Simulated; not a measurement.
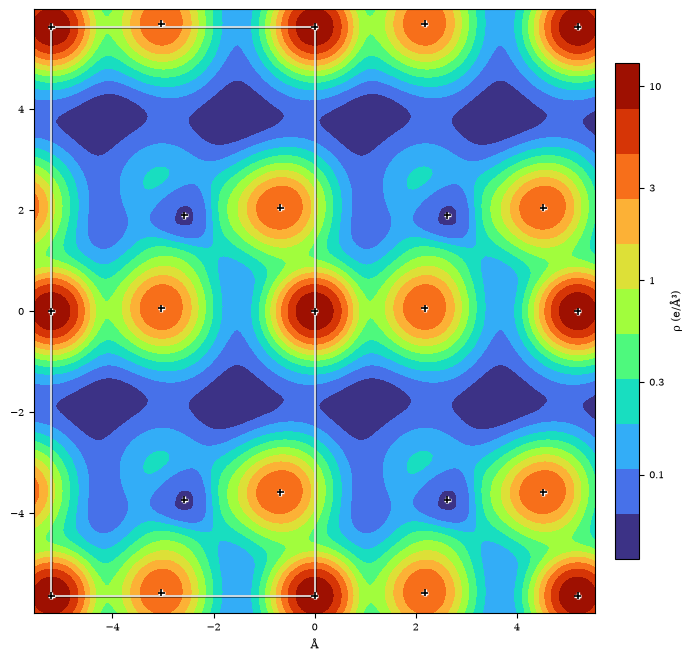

The valence electron density on a plane through atoms (crosses mark nuclei in the plane).

Method: DFT PBEsol, scalar-relativistic, plane waves, PAW.

Candidates:
A. Zr$_{3}$Si$_{2}$, a = 7.07 Å, b = 7.07 Å, c = 3.64 Å, α = 90.00°, β = 90.00°, γ = 90.00°. Space group P4bm; a structure from a database of computed crystals, not necessarily the ambient phase; changed on purpose from its base cell (all Si atoms moved +0.062 Å, as atom 7 along Cartesian [0 0 1]); not relaxed (largest force 0.5 eV/Å).
B. TaN, a = 5.18 Å, b = 5.18 Å, c = 2.90 Å, α = 90.00°, β = 90.00°, γ = 120.00°. Space group P-62m.
C. Al$_{2}$InN$_{3}$, a = 9.76 Å, b = 5.61 Å, c = 5.21 Å, α = 90.00°, β = 90.00°, γ = 90.00°. Space group Cmc2₁; a cell that goes back to a database of computed crystals (as listed there, or changed since), not necessarily the ambient phase.

Which system is this?

Candidate C: Al$_{2}$InN$_{3}$ on the (110) plane of the conventional cell, which holds Al, In and N. Al–N (1.90 Å): the density is about 0.67 e/Å³ at the midpoint. In–N (2.16 Å): the density is about 0.59 e/Å³ at the midpoint.

Wall times: PBEsol single point (10 atoms), 39 s on 2 threads; PBEsol cell relaxation (2 runs, 6 to 12 atoms), 62 s to 6.9 min each on 1 to 4 threads. They ran on various Arm Neoverse and Intel Xeon processors. This isn't a like-for-like benchmark. The hosts were shared, so the times are rough. The program was a development build.
